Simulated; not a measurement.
System: InRh, space group Pm-3m (No. 221).

Starting cell:
```yaml
crystal:
  lattice:
    - [3.19600, 0.00000, 0.00000]
    - [0.00000, 3.19600, 0.00000]
    - [0.00000, 0.00000, 3.19600]
  atoms:
    - { symbol: In, position: [0.50000, 0.50000, 0.50000] }
    - { symbol: Rh, position: [0.00000, 0.00000, 0.00000] }
```

Method: all atoms of one element of a crystal moved along a line, all else fixed, by plane-wave density functional theory with PAW datasets, free energies less that of the undisturbed cell; scalar-relativistic. Level: PBEsol, no spin polarisation.

- wave cutoff: 420 eV
- k mesh: 16×16×16
- occupations: Gaussian
- smearing width: 0.15 eV
- k shift: (0, 0, 0) (mesh steps)
- start: as given
- moved element: In
- direction: (0, 1, 0) (Cartesian unit vector)

The points at displacement −0.075, −0.025, 0.05 and 0.1 follow from computed ones by symmetry.

Predict the energy change and force along the direction (sum over moved atoms) against displacement. The displacement takes the values −0.1000, −0.0750, −0.0500, −0.0250, 0.0000, 0.0125, 0.0250, 0.0375, 0.0500, 0.0625, 0.0750, 0.0875, 0.1000 Å.

The energy change is 0.0307 eV/cell at displacement −0.1000 Å and 0.0307 eV/cell at 0.1000 Å; the lowest computed point is at displacement 0.0000 Å (0.0000 eV/cell). The force along the direction (sum over moved atoms) falls from 0.61 eV/Å at displacement −0.1000 Å to −0.61 eV/Å at 0.1000 Å, and changes sign near 0.000 Å. The harmonic force constant k (E = k x²/2 near the start) is 6.13 eV/Å².

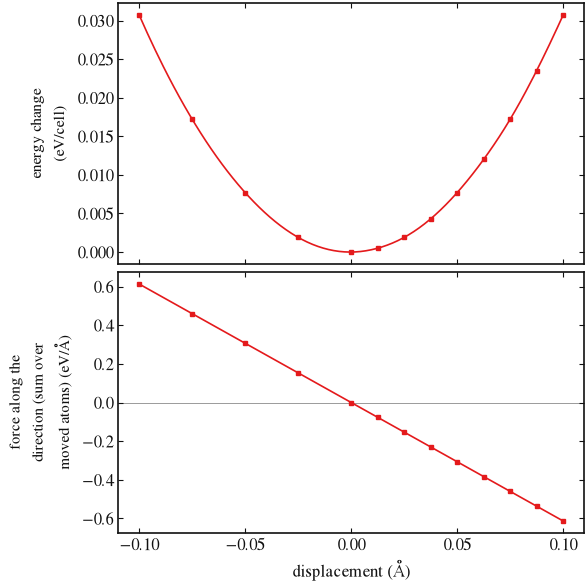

Limits of the calculation: reference crystal is not relaxed.

Timing: 9 of the runs behind this (PBEsol single point; inputs of 2 atoms) took 5.3 to 30 s of wall time each (median 19 s), on one thread of Arm Neoverse V1 or Arm Neoverse V2. Launch command: `dft run input.yaml --threads 1 --pin off --max-ram 2560MiB --backend cpu --events-out ev --progress --plain --runs-dir out`. The hosts were shared, and the program was a development build.
